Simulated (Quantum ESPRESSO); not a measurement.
System: ZnAu (space group Pm-3m).

Method: plane-wave DFT, no spin polarisation; energies at scaled volumes of the given cell, shape and fractions fixed, counted from the fit's minimum, third-order Birch-Murnaghan fit (Quantum ESPRESSO 7.5). All runs: no spin polarisation.

```tsv
setting	value
occupations	Fermi–Dirac
smearing width	0.05 eV
```

Settings that differ: LDA: density cutoff 6100 eV, wave cutoff 762 eV, k mesh 8×8×8, potentials GBRV-1.5-LDA; PBEsol: density cutoff 6100 eV, wave cutoff 762 eV, k mesh 8×8×8, potentials GBRV-1.5-PBEsol; r2SCAN: density cutoff 3810 eV, wave cutoff 952 eV, k mesh 6×6×6, potentials SG15-PBE-1.2.

Describe the result: the energy against volume, with one curve for each functional. The cases: LDA; PBEsol; r2SCAN.

The fitted equilibrium volumes, smallest first, are LDA 14.848, PBEsol 15.317, r2SCAN 15.688 Å³/atom. The fitted bulk moduli, smallest first, are r2SCAN 127.8, PBEsol 142.7, LDA 159.4 GPa.

LDA:
```csv
volume (Å³/atom),energy (meV/atom)
14.65,1.38
14.96,0.41
15.27,5.66
15.58,16.32
15.89,31.73
16.21,51.21
16.52,74.32
```

PBEsol:
```csv
volume (Å³/atom),energy (meV/atom)
14.65,14.33
14.96,3.91
15.27,0.06
15.58,1.98
15.89,8.96
16.21,20.38
16.52,35.67
```

r2SCAN:
```csv
volume (Å³/atom),energy (meV/atom)
14.65,31.68
14.96,14.86
15.27,4.66
15.58,0.30
15.89,1.06
16.21,6.38
16.52,15.75
```

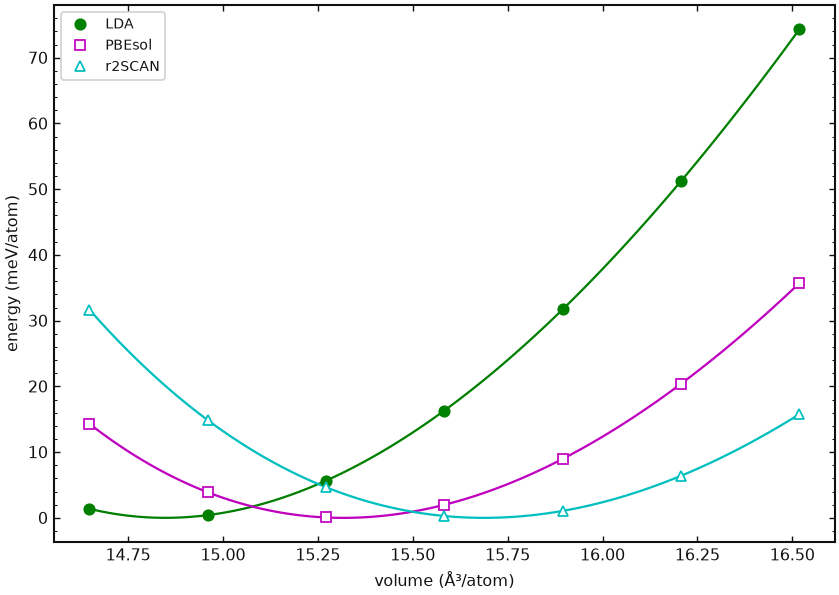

Limits of the calculation: coarse k mesh (r2SCAN); potentials made for another functional (r2SCAN); spin-orbit coupling left out, heavy elements.

Wall time of the runs with 2 atoms in the input: LDA single point (7 runs), 14 to 16 s each; PBEsol single point (7 runs), 15 to 16 s each; LDA equation of state, 1.7 min; PBEsol equation of state, 1.8 min; r2SCAN single point (7 runs), 2.8 to 3.3 min each; r2SCAN equation of state, 21 min. They ran on 2 MPI ranks of Arm Neoverse V1. Launch command: `OMP_NUM_THREADS=1 mpirun -n 2 pw.x -nk 2 -in pw.in > pw.out`. This isn't a like-for-like benchmark. The hosts were shared with other jobs, which can slow a run.
